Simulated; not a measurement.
Input

```
crystal:
  lattice:
    - [7.6014344962, 0.0, 0.0]
    - [0.0, 6.6010881983, 0.0]
    - [0.0, 0.0, 10.7003628833]
  atoms:
    - { symbol: H, position: [0.8396675571, 0.25, 0.6202738995] }
    - { symbol: H, position: [0.1603324429, 0.75, 0.3797261005] }
    - { symbol: H, position: [0.3396675571, 0.25, 0.8797261005] }
    - { symbol: H, position: [0.6603324429, 0.75, 0.1202738995] }
    - { symbol: H, position: [0.6446813653, 0.25, 0.7022867895] }
    - { symbol: H, position: [0.3553186347, 0.75, 0.2977132105] }
    - { symbol: H, position: [0.1446813653, 0.25, 0.7977132105] }
    - { symbol: H, position: [0.8553186347, 0.75, 0.2022867895] }
    - { symbol: H, position: [0.6612916571, 0.1223979596, 0.5630379032] }
    - { symbol: H, position: [0.3387083429, 0.6223979596, 0.4369620968] }
    - { symbol: H, position: [0.1612916571, 0.3776020404, 0.9369620968] }
    - { symbol: H, position: [0.8387083429, 0.8776020404, 0.0630379032] }
    - { symbol: H, position: [0.3387083429, 0.8776020404, 0.4369620968] }
    - { symbol: H, position: [0.6612916571, 0.3776020404, 0.5630379032] }
    - { symbol: H, position: [0.8387083429, 0.6223979596, 0.0630379032] }
    - { symbol: H, position: [0.1612916571, 0.1223979596, 0.9369620968] }
    - { symbol: H, position: [-0.0354561427, 0.25, 0.3412767191] }
    - { symbol: H, position: [1.0354561427, 0.75, 0.6587232809] }
    - { symbol: H, position: [0.4645438573, 0.25, 0.1587232809] }
    - { symbol: H, position: [0.5354561427, 0.75, 0.8412767191] }
    - { symbol: H, position: [0.8097159491, 0.25, 0.2181412845] }
    - { symbol: H, position: [0.1902840509, 0.75, 0.7818587155] }
    - { symbol: H, position: [0.3097159491, 0.25, 0.2818587155] }
    - { symbol: H, position: [0.6902840509, 0.75, 0.7181412845] }
    - { symbol: H, position: [0.771171283, 0.1201595463, 0.3529255087] }
    - { symbol: H, position: [0.228828717, 0.6201595463, 0.6470744913] }
    - { symbol: H, position: [0.271171283, 0.3798404537, 0.1470744913] }
    - { symbol: H, position: [0.728828717, 0.8798404537, 0.8529255087] }
    - { symbol: H, position: [0.228828717, 0.8798404537, 0.6470744913] }
    - { symbol: H, position: [0.771171283, 0.3798404537, 0.3529255087] }
    - { symbol: H, position: [0.728828717, 0.6201595463, 0.8529255087] }
    - { symbol: H, position: [0.271171283, 0.1201595463, 0.1470744913] }
    - { symbol: S, position: [0.227594226, 0.25, 0.5480254063] }
    - { symbol: S, position: [0.772405774, 0.75, 0.4519745937] }
    - { symbol: S, position: [0.727594226, 0.25, 0.9519745937] }
    - { symbol: S, position: [0.272405774, 0.75, 0.0480254063] }
    - { symbol: "N", position: [0.701843413, 0.25, 0.6131007071] }
    - { symbol: "N", position: [0.298156587, 0.75, 0.3868992929] }
    - { symbol: "N", position: [0.201843413, 0.25, 0.8868992929] }
    - { symbol: "N", position: [0.798156587, 0.75, 0.1131007071] }
    - { symbol: "N", position: [0.8321229484, 0.25, 0.3144420309] }
    - { symbol: "N", position: [0.1678770516, 0.75, 0.6855579691] }
    - { symbol: "N", position: [0.3321229484, 0.25, 0.1855579691] }
    - { symbol: "N", position: [0.6678770516, 0.75, 0.8144420309] }
    - { symbol: O, position: [0.0732815488, 0.25, 0.6344753664] }
    - { symbol: O, position: [0.9267184512, 0.75, 0.3655246336] }
    - { symbol: O, position: [0.5732815488, 0.25, 0.8655246336] }
    - { symbol: O, position: [0.4267184512, 0.75, 0.1344753664] }
    - { symbol: O, position: [0.1689906741, 0.25, 0.4149726464] }
    - { symbol: O, position: [0.8310093259, 0.75, 0.5850273536] }
    - { symbol: O, position: [0.6689906741, 0.25, 0.0850273536] }
    - { symbol: O, position: [0.3310093259, 0.75, 0.9149726464] }
    - { symbol: O, position: [0.3367881814, 0.0658681099, 0.5715685826] }
    - { symbol: O, position: [0.6632118186, 0.5658681099, 0.4284314174] }
    - { symbol: O, position: [0.8367881814, 0.4341318901, 0.9284314174] }
    - { symbol: O, position: [0.1632118186, 0.9341318901, 0.0715685826] }
    - { symbol: O, position: [0.6632118186, 0.9341318901, 0.4284314174] }
    - { symbol: O, position: [0.3367881814, 0.4341318901, 0.5715685826] }
    - { symbol: O, position: [0.1632118186, 0.5658681099, 0.0715685826] }
    - { symbol: O, position: [0.8367881814, 0.0658681099, 0.9284314174] }
basis:
  ecutwfc: 420
kpoints:
  mp_grid: { grid: [4, 4, 2] }
hamiltonian:
  xc: pbesol
scf:
  occupations: { method: gaussian, width: 0.02 }
output:
  forces: true
  stress: true
  eigenvalues: true
  write_density: true
  write_potential: true
  elf: true
  volumetric_format: npy
relax:
  adjacent_minimum: "off"
  f_tol: 0.005
  max_steps: 80
  cell: { stress_tol: 0.05 }
```

Run with:

```sh
dft run input.yaml --threads 8 --pin off --max-ram 22528MiB --backend cpu --events-out ev --progress --plain --runs-dir out
```

Below, planes, directions and counts refer to the conventional cell (a = 7.59 Å, b = 6.68 Å, c = 10.68 Å, α = 90.00°, β = 90.00°, γ = 90.00°).

The fields are those of the run's last geometry, not of the input's.

Space group Pnma.

Level of theory: DFT PBEsol, scalar-relativistic, plane waves, PAW.

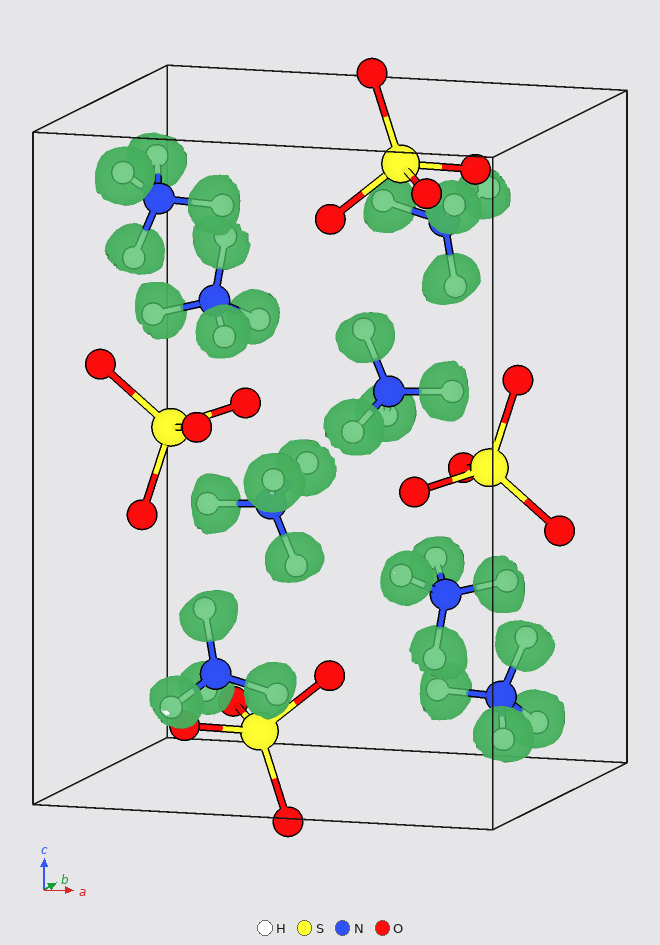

H8SN2O4. Isosurface of the electron localisation function at 0.9 (green), seen slightly off an axis. Only the valence region is drawn (cores and ρ < 0.01 e/Å³ removed). Sticks mark near contacts.

Core electrons are frozen (PAW), and the valence fields are smoothed inside the atomic spheres.

### Identify the bonds, lone pairs and shells in this picture.

The ELF exceeds this value in 32 regions around hydrogen nuclei, counted in one cell of 60 atoms. Any copies at cell faces, edges or corners count once. Profiles from the grid: N–H (1.04 Å): the ELF climbs to about 1 towards the hydrogen, as it does in any bond to H; a covalent bond by its length. S–O (1.49 Å): the ELF peaks at about 0.85 between the atoms: a short, strongly polar bond.

Cost: the PBEsol cell relaxation behind this (60 atoms in its input) took 11 min on 8 threads of Intel Xeon at 2.5 GHz (Skylake/Cascade Lake), with a peak memory of 4 GiB. The host was shared, so the time is rough. The program was a development build.
